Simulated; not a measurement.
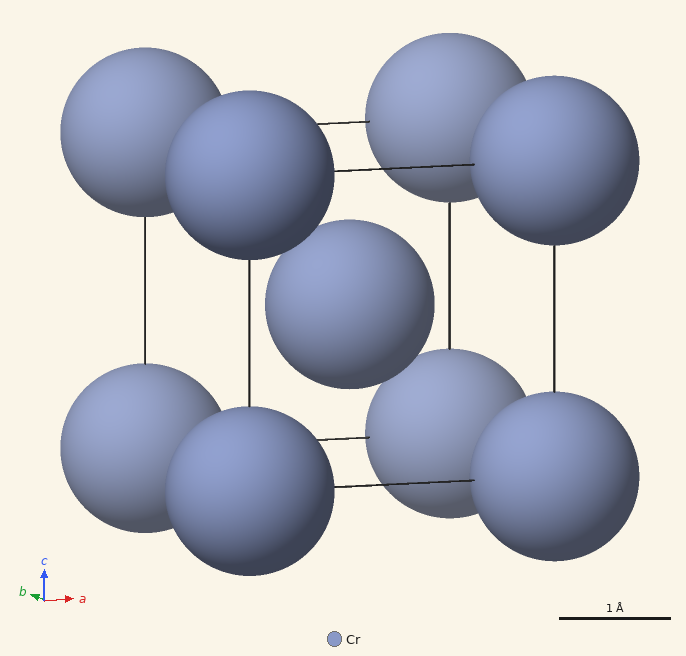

The crystal in a spheres-only representation, seen slightly off an axis. The frame is the drawn cell (a repeat of the simulation cell); atoms at its boundary are shown with their periodic copies.

Lattice parameters: a = 2.91 Å, b = 2.91 Å, c = 2.88 Å, α = 90.00°, β = 90.00°, γ = 90.00°.

What is the cell content?

2 (chromium), counting shared atoms by their share.

Identify the parent structure behind the distortion.

Strictly the space group is I4/mmm (No. 139, within 0.01 Å). It is a distorted form of a body-centred cubic structure, space group Im-3m (No. 229) within 0.25 Å: body-centred cubic (W type).

The structure was taken from a structure as deposited in the Crystallography Open Database. The cell was then strained or its atoms displaced on purpose. An electronic-structure calculation with the program was run on it.

At this level of theory the cell isn't at rest (stretched, at -13 GPa), so its distances can differ from those at equilibrium, the more so the softer the solid.

Time and hardware: the run behind this took 40 s (wall time) on one thread of Arm Neoverse V2, with a peak memory of 0.77 GiB. The command was `dft run input.yaml --threads 1 --pin off --max-ram 3072MiB --backend cpu --events-out ev --progress --plain --runs-dir out`. The host was shared, so the time is rough. The program was a development build.
